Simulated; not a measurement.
AlP

Input

```
crystal:
  lattice:
    - [0.0, 5.5073398843, -5.5073398843]
    - [5.5073398843, 5.5073398843, 0.0]
    - [5.5073398843, 0.0, -5.5073398843]
  atoms:
    - { symbol: Al, position: [0.0, 0.0, 0.5] }
    - { symbol: Al, position: [0.0, 0.5, 0.5] }
    - { symbol: Al, position: [0.5, 0.0, 0.5] }
    - { symbol: Al, position: [0.5, 0.5, 0.5] }
    - { symbol: Al, position: [0.0, 0.0, 1.0] }
    - { symbol: Al, position: [0.0, 0.5, 1.0] }
    - { symbol: Al, position: [0.5, 0.0, 1.0] }
    - { symbol: Al, position: [0.5, 0.5, 1.0] }
    - { symbol: P, position: [0.125, 0.125, 0.125] }
    - { symbol: P, position: [0.125, 0.625, 0.125] }
    - { symbol: P, position: [0.625, 0.125, 0.125] }
    - { symbol: P, position: [0.625, 0.625, 0.125] }
    - { symbol: P, position: [0.125, 0.125, 0.625] }
    - { symbol: P, position: [0.125, 0.625, 0.625] }
    - { symbol: P, position: [0.625, 0.125, 0.625] }
    - { symbol: P, position: [0.625, 0.625, 0.625] }
basis:
  ecutwfc: 420
  xc_grid: 2
kpoints:
  mp_grid: { grid: [3, 3, 3], shift: [0.0, 0.0, 0.0] }
hamiltonian:
  xc: pbe
scf:
  occupations: { method: gaussian, width: 0.01 }
output:
  forces: true
  stress: true
  eigenvalues: true
  write_density: true
  write_potential: true
  elf: true
  volumetric_format: npy
```

Command:

```sh
dft run input.yaml --threads 4 --pin off --max-ram 8192MiB --backend cpu --events-out ev --progress --plain --runs-dir out
```

Space group F-43m; a cell that goes back to a database of computed crystals (as listed there, or changed since), not necessarily the ambient phase.

The calculation used DFT PBE, scalar-relativistic, plane waves, PAW.

Q: What will maps of the valence pseudo-density and electron localisation function show?

A: Al–P (2.38 Å): ρ at the midpoint is about 0.51 e/Å³; the ELF peaks at about 0.95 between the atoms, as expected for localised, covalent bonding.

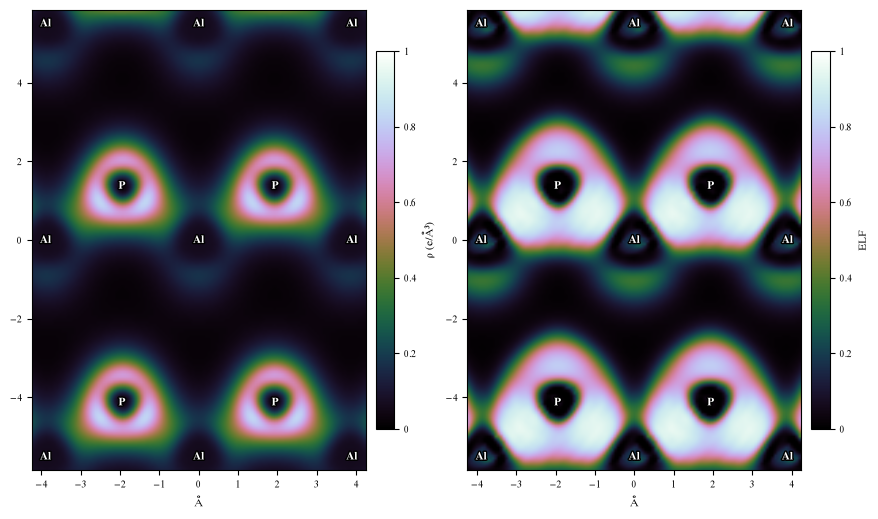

Computed valence pseudo-density and electron localisation function on the (11̄0) plane of the calculation cell, in this order. 

The density is the valence pseudo-density of a PAW calculation; it isn't the true density close to the nuclei.

Timing: a run of the PBE single point behind this (16 atoms in its input) took 2.6 s of wall time on 4 threads of Arm Neoverse V2, with a peak memory of 0.6 GiB. The host was shared, so the time is rough. The program was a development build.
